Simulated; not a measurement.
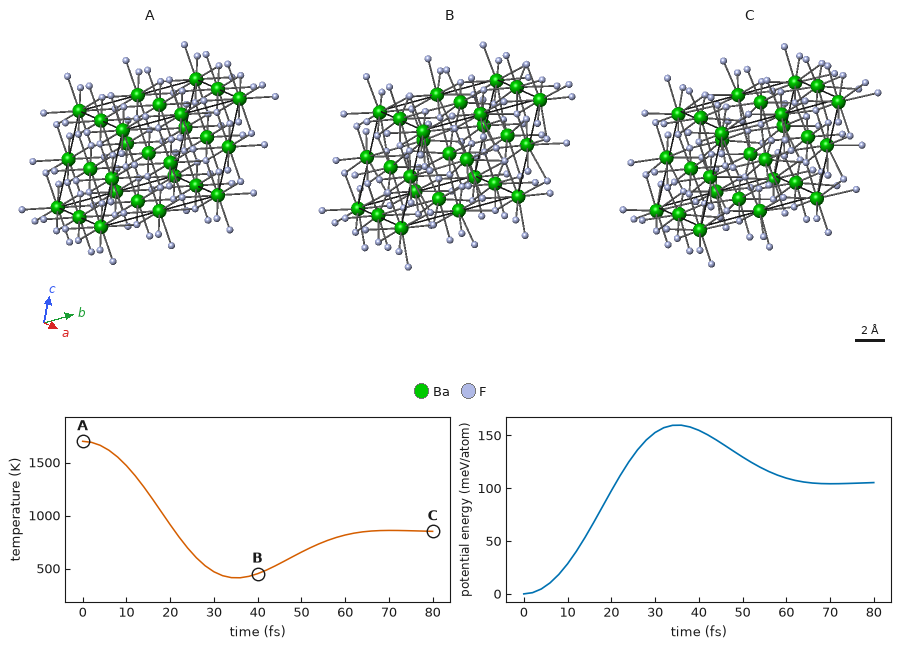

A Born-Oppenheimer molecular dynamics run of a 24-atom cell of BaF₂ (built on the measured structure type), 80 fs long. Frames (A at 0 fs, B at 40 fs, C at 80 fs) and the history of the run. The picture is a ball-and-stick view of the reduced simulation cell, seen slightly off an axis. Bonds to atoms that aren't drawn are left out. Lengths and directions refer to the drawn axes.

Method: DFT, PBE, plane waves, PAW. Set-up: plane-wave cutoff 420 eV; k-point mesh 2 × 2 × 2; Fermi-Dirac smearing 0.146 eV; constant energy (NVE); velocities drawn for 1700 K; time step 2 fs.

The input:
```yaml
crystal:
  lattice:
    - [0.0, 6.1943224824, 6.1943224824]
    - [6.1943224824, 0.0, 6.1943224824]
    - [6.1943224824, 6.1943224824, 0.0]
  atoms:
    - { symbol: Ba, position: [0.0, 0.0, 0.0] }
    - { symbol: F, position: [0.125, 0.125, 0.125] }
    - { symbol: F, position: [0.375, 0.375, 0.375] }
    - { symbol: Ba, position: [0.0, 0.0, 0.5] }
    - { symbol: F, position: [0.125, 0.125, 0.625] }
    - { symbol: F, position: [0.375, 0.375, 0.875] }
    - { symbol: Ba, position: [0.0, 0.5, 0.0] }
    - { symbol: F, position: [0.125, 0.625, 0.125] }
    - { symbol: F, position: [0.375, 0.875, 0.375] }
    - { symbol: Ba, position: [0.0, 0.5, 0.5] }
    - { symbol: F, position: [0.125, 0.625, 0.625] }
    - { symbol: F, position: [0.375, 0.875, 0.875] }
    - { symbol: Ba, position: [0.5, 0.0, 0.0] }
    - { symbol: F, position: [0.625, 0.125, 0.125] }
    - { symbol: F, position: [0.875, 0.375, 0.375] }
    - { symbol: Ba, position: [0.5, 0.0, 0.5] }
    - { symbol: F, position: [0.625, 0.125, 0.625] }
    - { symbol: F, position: [0.875, 0.375, 0.875] }
    - { symbol: Ba, position: [0.5, 0.5, 0.0] }
    - { symbol: F, position: [0.625, 0.625, 0.125] }
    - { symbol: F, position: [0.875, 0.875, 0.375] }
    - { symbol: Ba, position: [0.5, 0.5, 0.5] }
    - { symbol: F, position: [0.625, 0.625, 0.625] }
    - { symbol: F, position: [0.875, 0.875, 0.875] }
kpoints:
  mp_grid: { grid: [2, 2, 2] }
hamiltonian:
  xc: pbe
scf:
  occupations: { method: fermi_dirac, width: 0.146 }
md:
  ensemble: nve
  temperature: 1700
  timestep: 2.0
  n_steps: 40
  initial_velocities: maxwell_boltzmann
  seed: 40
```

Command:
```bash
dft run input.yaml --threads 4 --pin off --max-ram 3686MiB --backend cpu --events-out ev --progress --plain --runs-dir out
```

**Describe the run.**

Root-mean-square distances from the starting positions over the second half, with the common drift of all atoms taken out: F 0.29 Å, Ba 0.24 Å. The run lasts only 80 fs, too short to tell vibration from diffusion. The mean temperature in the second half is 744 K (standard deviation 136 K). The first frame carries almost no forces, so kinetic energy first flows into potential energy: the temperature drops from 1700 to 413 K within 36 fs, and without a thermostat its mean stays below the start. The potential energy still changes at the end, so equilibrium isn't shown. The potential energy in the second half lies on average 119 meV per atom above the first frame.

The run took 4 min on 4 threads of Arm Neoverse V1, on a shared host, peak memory 1.8 GiB.
